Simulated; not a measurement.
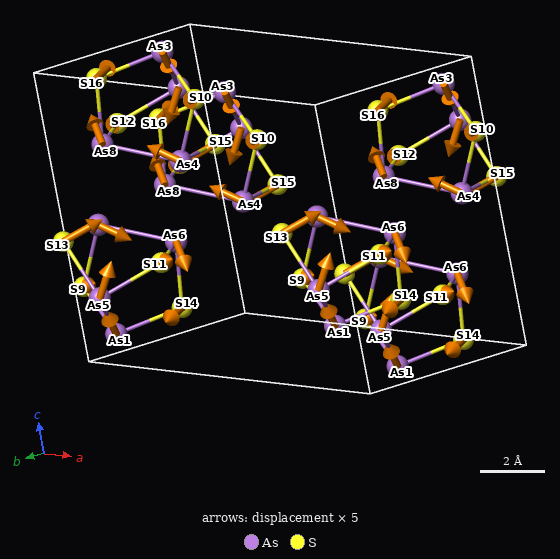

A relaxation of solid AsS (set up in C2/c). The starting structure is drawn; orange arrows show the displacements (the part carried along by the change of the cell is left out), magnified 5 times.

Style: ball-and-stick. Shown: the conventional cell (2 times the calculation's cell), from a free direction. Lengths and directions refer to the drawn axes.

Theory: DFT PBE, scalar-relativistic, plane waves, PAW.

Input
```yaml
crystal:
  lattice:
    - [5.14287376, -4.71705341, 0.0]
    - [5.14287376, 4.71705341, 0.0]
    - [-2.01843238, 0.0, 8.99685097]
  atoms:
    - { symbol: As, position: [0.20163409, 0.78850931, 0.06038855] }
    - { symbol: As, position: [0.21149068, 0.79836589, 0.43961146] }
    - { symbol: As, position: [0.79836589, 0.21149068, 0.93961143] }
    - { symbol: As, position: [0.78850931, 0.20163409, 0.56038857] }
    - { symbol: As, position: [0.24474604, 0.43870378, 0.13400784] }
    - { symbol: As, position: [0.56129622, 0.75525397, 0.36599216] }
    - { symbol: As, position: [0.75525397, 0.56129622, 0.86599219] }
    - { symbol: As, position: [0.43870378, 0.24474604, 0.63400781] }
    - { symbol: S, position: [0.05760669, 0.9423933, 0.25] }
    - { symbol: S, position: [0.9423933, 0.05760669, 0.75] }
    - { symbol: S, position: [0.55263948, 0.44736052, 0.25] }
    - { symbol: S, position: [0.44736052, 0.55263948, 0.75] }
    - { symbol: S, position: [0.11260836, 0.50163251, 0.34268913] }
    - { symbol: S, position: [0.49836752, 0.88739163, 0.15731087] }
    - { symbol: S, position: [0.88739163, 0.49836752, 0.6573109] }
    - { symbol: S, position: [0.50163251, 0.11260836, 0.8426891] }
basis:
  ecutwfc: 420
kpoints:
  mp_grid: { grid: [4, 4, 4] }
hamiltonian:
  xc: pbe
scf:
  occupations: { method: gaussian, width: 0.02 }
output:
  forces: true
  stress: true
  eigenvalues: true
relax:
  adjacent_minimum: "off"
  f_tol: 0.01
  max_steps: 80
  cell: { stress_tol: 0.05 }
```

Launched with:
```bash
dft run input.yaml --threads 4 --pin off --max-ram 8192MiB --backend cpu --events-out ev --progress --plain --runs-dir out
```

Q: What did the optimiser do to the structure, and how much energy did it gain?

A: The largest moves relative to the cell, 0.28 Å, are those of S13, S14, S15 and S16. S16 goes along [3 2 2]. Largest moves by element: S 0.28 Å, As 0.26 Å. The volume changes by +16.8 %, with a 10.286 → 10.981 Å (+6.8 %), b 9.434 → 9.509 Å (+0.8 %), c 9.220 → 9.980 Å (+8.2 %), β 102.6° → 102.0°. Near-neighbour distances that change, for instance: As1–As5 2.618 → 2.641 Å, As1–S9 2.235 → 2.254 Å, As1–S14 2.239 → 2.256 Å. The space group stays C2/c (No. 15). The energy falls by 0.170 eV per cell of the calculation in 8 accepted moves (10 points after the start). Largest force component: 0.31 eV/Å at the start, 0.0064 eV/Å at the end. The pressure goes from 1.75 to 0.02 GPa. The line search rejected the trial step at point 6 of the run. At 1 point the geometry stayed and the basis and grid were re-selected for the new cell (energy shift of 12.9 meV per cell of the calculation at most each time).

Timing: the PBE cell relaxation behind this (16 atoms in its input) took 3.9 min of wall time on 4 threads of Arm Neoverse V2, with a peak memory of 1.9 GiB. The host was shared, and the program was a development build.
